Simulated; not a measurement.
ThAs

Input file:

```
crystal:
  lattice:
    - [0.0, 2.986, 2.986]
    - [2.986, 0.0, 2.986]
    - [2.986, 2.986, 0.0]
  atoms:
    - { symbol: Th, position: [0.0, 0.0, 0.0] }
    - { symbol: As, position: [0.5, 0.5, 0.5] }
kpoints:
  mp_grid: { grid: [11, 11, 11] }
  band_path:
    path:
      - [0.0, 0.0, 0.0]
      - [0.5, 0.0, 0.5]
      - [0.625, 0.25, 0.625]
      - [0.375, 0.375, 0.75]
      - [0.0, 0.0, 0.0]
      - [0.5, 0.5, 0.5]
      - [0.5, 0.25, 0.75]
      - [0.5, 0.0, 0.5]
    npoints: 14
scf:
  occupations: { method: fermi_dirac, width: 0.08 }
hamiltonian:
  xc: pbe
  pseudopotentials: { kind: paw }
output:
  forces: true
  stress: true
  eigenvalues: true
  efg: { contact_densities: true }
  populations: true
  bader: true
  dos: { projected: true, de: 0.2, e_range: [-14, 8] }
  write_density: true
  write_potential: true
  elf: true
  volumetric_format: npy
```

Run with:

```sh
dft run input.yaml --threads 1 --pin off --max-ram 2048MiB --backend cpu --events-out ev --progress --plain --runs-dir out
```

Below, planes, directions and counts refer to the conventional cell (a = 5.97 Å, b = 5.97 Å, c = 5.97 Å, α = 90.00°, β = 90.00°, γ = 90.00°).

Space group Fm-3m; computed pressure about 2 GPa in this cell; computed without spin polarisation.

Theory: DFT, PBE, PAW with the program's default frozen-core files, scalar-relativistic.

The density is the valence pseudo-density of a PAW calculation; it isn't the true density close to the nuclei.

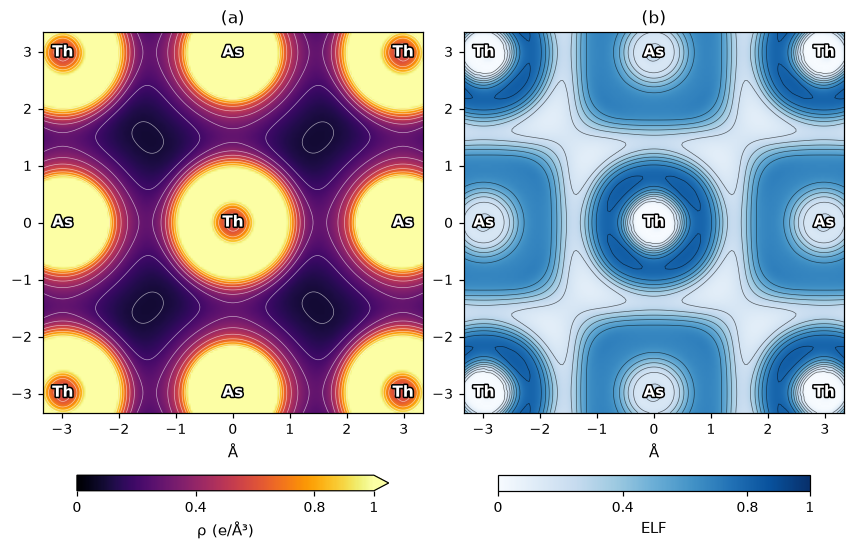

Figure 1. (a) valence electron density; (b) ELF on the (100) plane of the conventional cell.

Question: Interpret the plot.

Answer:
- The plane passes through Th and As nuclei.
- Th–As (2.99 Å): ρ is about 0.28 e/Å³ halfway; the ELF is about 0.25 at the midpoint.
- Between the atoms the lowest density in this plane is 0.09 e/Å³.
- The features right at Th lie inside the PAW spheres, where the map follows smoothed inner orbitals and isn't to be read closely.

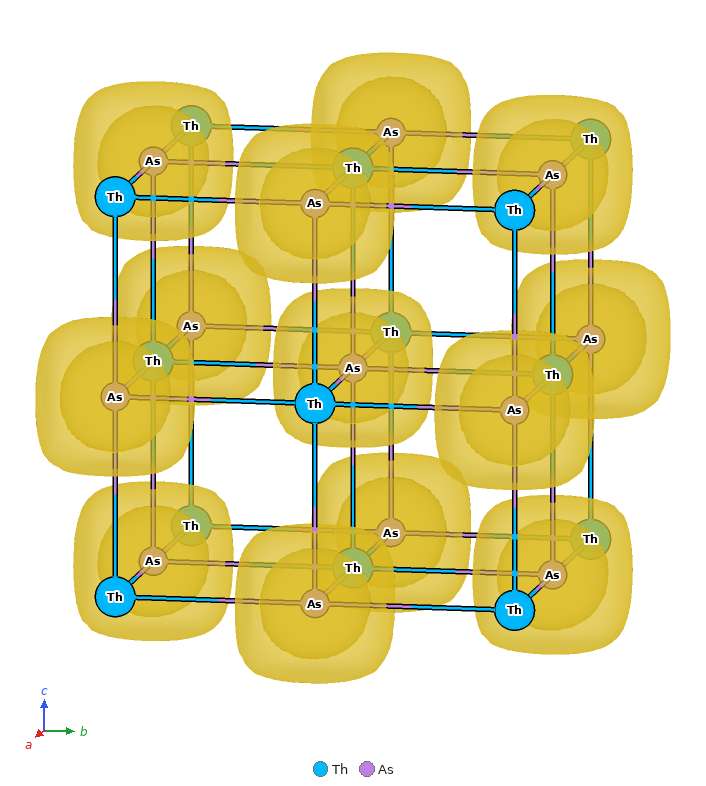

Figure 2. Isosurface of the electron localisation function at 0.65 (yellow), seen slightly off an axis. Core shells and regions of very low density are left out. Sticks mark near contacts.

Question: Identify the bonds, lone pairs and shells in this picture.

Answer: The surface consists of four regions wrapped around As (the valence shell of each), counted in one cell of 8 atoms. Any copies at cell faces, edges or corners count once.

Question: Does the calculation give a band gap?

Answer: It has no gap at the Fermi level at this level of theory.

The run behind this (2 atoms in its input) took 10 s on one thread of AMD EPYC 9R45 (Zen 5), with a peak memory of 0.53 GiB. The host was shared, so the time is rough. The program was a development build.
